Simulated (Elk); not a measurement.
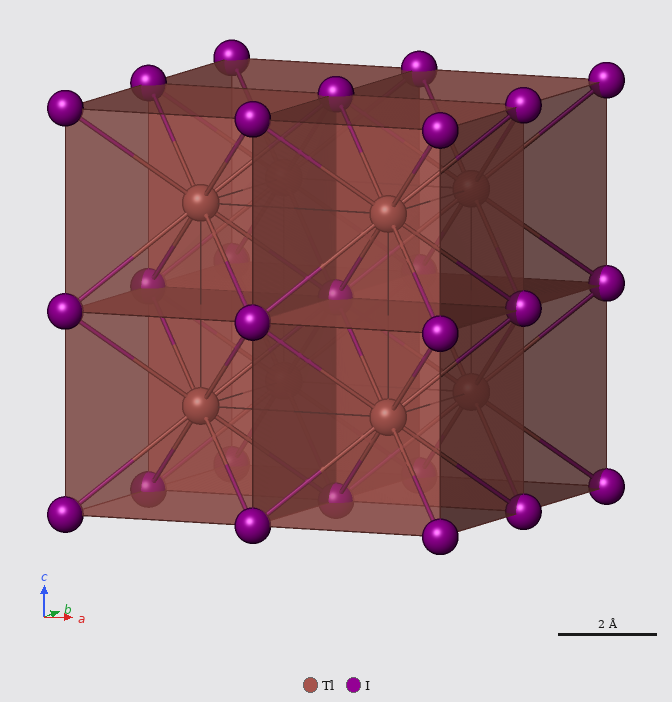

Figure 1. The structure (polyhedral view of the cell of the calculation, seen slightly off an axis; polyhedra are completed across the faces of the cell).

Single-point calculation, with input and output: TlI

The run: single-point calculation of TlI (Pm-3m, 2 atoms in the cell). Method and program: DFT, TB-mBJ exchange potential with LDA correlation, all-electron APW+lo, Dirac cores, scalar-relativistic bands; ground state, no spin polarisation (Elk 11.2.3 (patched build)).

The structure derives from an entry of the Crystallography Open Database. It belongs to a series of runs on one base structure; here: TB-mBJ in place of LDA.

## Standard output
```
┌─────────────────────────────────┐
│ Elk code version 11.2.3 started │
└─────────────────────────────────┘

Info(readinput): the functional depends on the density's gradient
 twice the muffin-tin radial points are taken where nrmtscf is not given

┌──────────────────┐
│ Current task : 0 │
└──────────────────┘

Warning(gndstate): core states of species 2 leak from the muffin-tin :   0.1905253134E-03

┌──────────────────┐
│ Elk code stopped │
└──────────────────┘
```

## INFO.OUT (set-up, first and last loops)
```
┌─────────────────────────┐
│ Elk code version 11.2.3 │
└─────────────────────────┘

All units are atomic (Hartree, Bohr, etc.)

┌─────────────────────────────────────────────────┐
│ Ground-state run starting from atomic densities │
└─────────────────────────────────────────────────┘

Lattice vectors :
   7.933070271       0.000000000       0.000000000
   0.000000000       7.933070271       0.000000000
   0.000000000       0.000000000       7.933070271

Reciprocal lattice vectors :
  0.7920244108       0.000000000       0.000000000
   0.000000000      0.7920244108       0.000000000
   0.000000000       0.000000000      0.7920244108

Unit cell volume      :    499.2567024
Brillouin zone volume :   0.4968390254

Muffin-tin inner radius fraction :   0.1000000000E-01

Nuclei treated as point charges

Species : 1 (Tl)
 parameters loaded from : Tl.in
 name : thallium
 nuclear charge    :   -81.00000000
 electronic charge :    81.00000000
 atomic mass :    372567.9643
 muffin-tin radius :    2.800000000
 number of radial points in muffin-tin :   1049
 inner part over the whole radius :   0.9388339057E-02
 number on inner part of muffin-tin    :    757
 approximate nuclear radius :   0.1043008296E-03
 number of mesh points to nuclear radius :    411
 atomic positions (lattice), magnetic fields (Cartesian) :
  1 :   0.00000000  0.00000000  0.00000000    0.00000000  0.00000000  0.00000000

Species : 2 (I)
 parameters loaded from : I.in
 name : iodine
 nuclear charge    :   -53.00000000
 electronic charge :    53.00000000
 atomic mass :    231332.6972
 muffin-tin radius :    2.600000000
 number of radial points in muffin-tin :    897
 inner part over the whole radius :   0.9737588427E-02
 number on inner part of muffin-tin    :    645
 approximate nuclear radius :   0.9002358621E-04
 number of mesh points to nuclear radius :    338
 atomic positions (lattice), magnetic fields (Cartesian) :
  1 :   0.50000000  0.50000000  0.50000000    0.00000000  0.00000000  0.00000000

Total number of atoms per unit cell :    2
Total muffin-tin volume :    165.5744992
 ratio of muffin-tin to unit cell volume :   0.3316420159

Spin treatment :
 spin-unpolarised

Number of Bravais lattice symmetries :   48
Number of crystal symmetries         :   48
Crystal has inversion symmetry
Real symmetric eigensolver will be used

k-point grid :      6     6     6
k-point offset :    0.000000000       0.000000000       0.000000000
k-point set is reduced with full crystal symmetry group
Total number of k-points :       20

Muffin-tin radius times maximum |G+k| :    7.500000000
 using average radius
Maximum |G+k| for APW functions       :    2.777777778
Maximum (1/2)|G+k|²                   :    3.858024691
Maximum |G| for potential and density :    14.00000000
Constant for pseudocharge density :   10
 order of it for each species :   17  17
 order of it for pair densities of each species (exact exchange by exxq0 0: 18) :   12  10
Radial integration step length :    4

G-vector grid sizes :     36    36    36
Number of G-vectors :    23031

Maximum angular momentum used for
 APW functions            :    9
 outer part of muffin-tin :    7
 inner part of muffin-tin :    2

Total nuclear charge    :   -134.0000000
Total core charge       :    98.00000000
Total valence charge    :    36.00000000
Total excess charge     :    0.000000000
Total electronic charge :    134.0000000

Effective Wigner radius, rₛ :   0.9617085978

Number of empty states         :     10
Total number of valence states :     29
Total number of core states    :     98

Third-order local-orbitals added for an l without core states : T
Total number of local-orbitals :     32

Using Libxc version 7.0.0
Exchange-correlation functional :    100   208    12
 mgga_x_tb09; lda_c_pw
 gradient requirement :    6
 meta-GGA
 potential-only functional

Smearing type :    3
 Fermi-Dirac
Smearing width :   0.1000000000E-02
Effective electronic temperature (K) :    315.7750248

Mixing type :    1
 Adaptive linear mixing

Kohn-Sham potential initialised from atomic data

┌──────────────────────────────┐
│ Self-consistent loop started │
└──────────────────────────────┘

┌─────────────────┐
│ Loop number : 1 │
└─────────────────┘

Energies :
 Fermi                       :    -0.52323559738676
 sum of occupied eigenvalues :     -17490.953257685
 electron kinetic            :      31469.522467846
 core electron kinetic       :      30953.598411028
 Coulomb                     :     -58605.756666578
 Coulomb potential           :     -47423.011219317
 nuclear-nuclear             :     -2109.5804321026
 electron-nuclear            :     -65600.891129028
 Hartree                     :      9104.7148945528
 Madelung                    :     -34894.251056919
 xc potential                :     -1537.4645062147
 exchange                    :      0.0000000000000
 correlation                 :      0.0000000000000
 electron entropic           :    -0.23997684238719E-11
 total energy                :     -27136.234198731

Charges :
 core                        :    98.00000000
 valence                     :    36.00000000
 interstitial                :    1.263348106
 muffin-tins (core leakage)
  species : 1 (Tl)
   atom 1                    :    79.82155664     (  0.5654483054E-05)
  species : 2 (I)
   atom 1                    :    52.91509525     (  0.5036198276E-04)
 total in muffin-tins        :    132.7366519
 total calculated charge     :    133.9999192
 total charge                :    134.0000000
 error                       :   0.8075869934E-04

Tran-Blaha '09 constant c :    1.460271615

[... loops left out ...]

┌──────────────────┐
│ Loop number : 23 │
└──────────────────┘

Energies :
 Fermi                       :     0.13396213407826
 sum of occupied eigenvalues :     -16894.073833035
 electron kinetic            :      31083.409448378
 core electron kinetic       :      30668.720856757
 Coulomb                     :     -57927.016607351
 Coulomb potential           :     -47210.553575066
 nuclear-nuclear             :     -2109.5804321026
 electron-nuclear            :     -64455.172299937
 Hartree                     :      8637.7361246889
 Madelung                    :     -34321.739819818
 xc potential                :     -766.92970634749
 exchange                    :      0.0000000000000
 correlation                 :      0.0000000000000
 electron entropic           :    -0.21228929907277E-11
 total energy                :     -26843.607158973

Charges :
 core                        :    98.00000000
 valence                     :    36.00000000
 interstitial                :    3.576627601
 muffin-tins (core leakage)
  species : 1 (Tl)
   atom 1                    :    79.39193107     (  0.3547006404E-04)
  species : 2 (I)
   atom 1                    :    51.03144133     (  0.1905253134E-03)
 total in muffin-tins        :    130.4233724
 total calculated charge     :    133.9996967
 total charge                :    134.0000000
 error                       :   0.3032861652E-03

Tran-Blaha '09 constant c :    1.239450251

┌──────────────────────────────┐
│ Self-consistent loop stopped │
└──────────────────────────────┘

Warning : core states of species 2 leak from the muffin-tin :   0.1905253134E-03

Wrote STATE.OUT
```

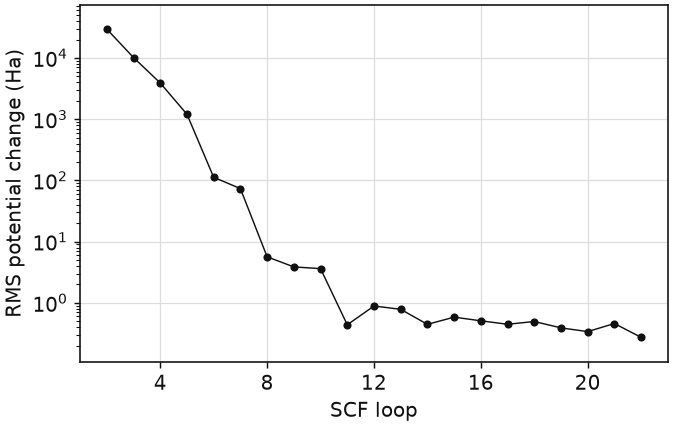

Figure 2. Convergence of the self-consistent field: RMS potential change against the SCF loop. The residual lingers near 0.5 from about step 11 to 22 before it falls again.

This output came from the following input.

## The input (elk.in)
```
tasks
  0

xctype
  100 208 12

rgkmax
  7.5

gmaxvr
  14.0

lmaxapw
  9

lmaxo
  7

lmaxi
  2

nrmtscf
  1.5

lradstp
  4

nempty
  5

epspot
  0.6

epsengy
  1e-07

maxscl
  120

swidth
  0.001

mixtype
  1

beta0
  0.15

sppath
  './'

avec
  7.93307027118 0.00000000000 0.00000000000
  0.00000000000 7.93307027118 0.00000000000
  0.00000000000 0.00000000000 7.93307027118

atoms
  2
  'Tl.in'
  1
  0.000000000000 0.000000000000 0.000000000000   0.000 0.000 0.000
  'I.in'
  1
  0.500000000000 0.500000000000 0.500000000000   0.000 0.000 0.000

ngridk
  6 6 6
```

Launch command:
```bash
OMP_NUM_THREADS=1 elk
```

## Key numbers

| quantity | value |
| --- | --- |
| outcome | converged |
| space group (tolerance 0.01 Å) | Pm-3m (221) |
| energy without exchange and correlation | −26843.607159 hartree |
| Fermi energy | 0.133962 hartree |
| gap on the k-point mesh | 2.36 eV |
| hardware | 1 thread of Arm Neoverse V2, 24 GiB of memory available, shared host |
| wall time | 31 s |
| peak memory | 0.08 GiB |

## Notes

The program warns: core states of species 2 leak from the muffin-tin. Spin–orbit coupling is left out, which matters for Tl.
